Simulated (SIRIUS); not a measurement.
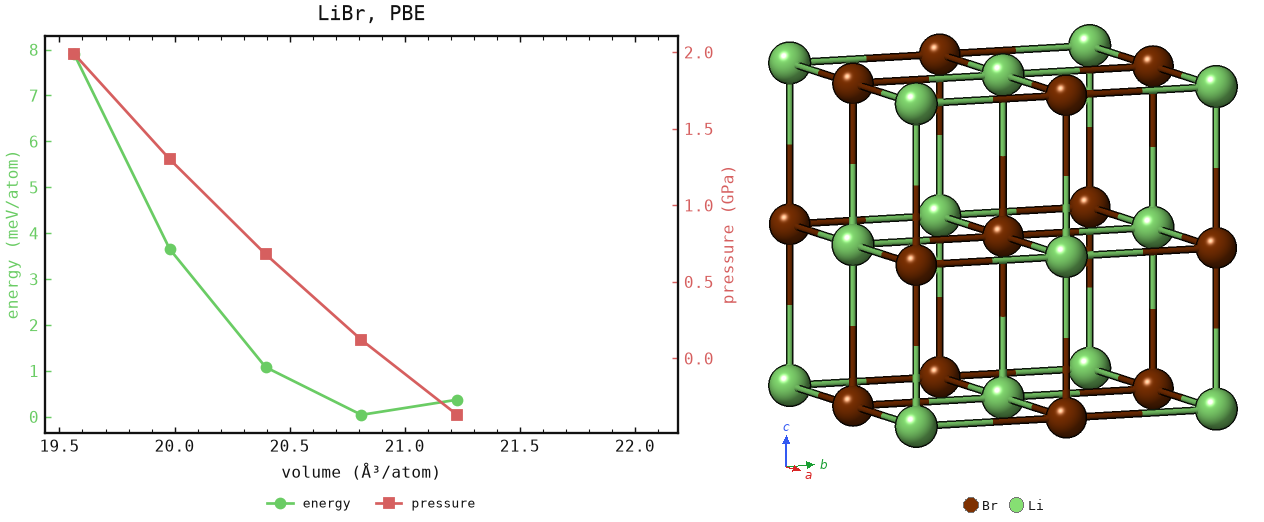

The picture above shows the energy and pressure against volume for LiBr, space group Fm-3m (No. 225). The conventional cell is drawn beside the plot.

Cell as given: a = 3.890 Å, b = 3.890 Å, c = 3.890 Å, α = 60.00°, β = 60.00°, γ = 60.00°; 2 atoms.

How it was computed, with SIRIUS 7.10.0: plane-wave DFT, no spin polarisation; energies at scaled volumes of the given cell, shape and fractions fixed, counted from the fit's minimum, third-order Birch-Murnaghan fit. Level: PBE.

k mesh 8×8×8; occupations Fermi–Dirac; smearing width 0.05 eV; potentials dojo sr pbe 0.4.1 standard; wave cutoff 1030 eV; density cutoff 4119 eV.

The points at volume 21.64 Å³/atom and 22.06 Å³/atom are left out of the plot. What values does the calculation give there?

```
volume (Å³/atom)  energy (meV/atom)  pressure (GPa)
           21.64               1.92           -0.82
           22.06               4.58           -1.22
```

Run time: the PBE equation of state behind this (2 atoms in its input) took 2.6 min of wall time on one thread of Arm Neoverse V2. The host was shared, so the time is rough.
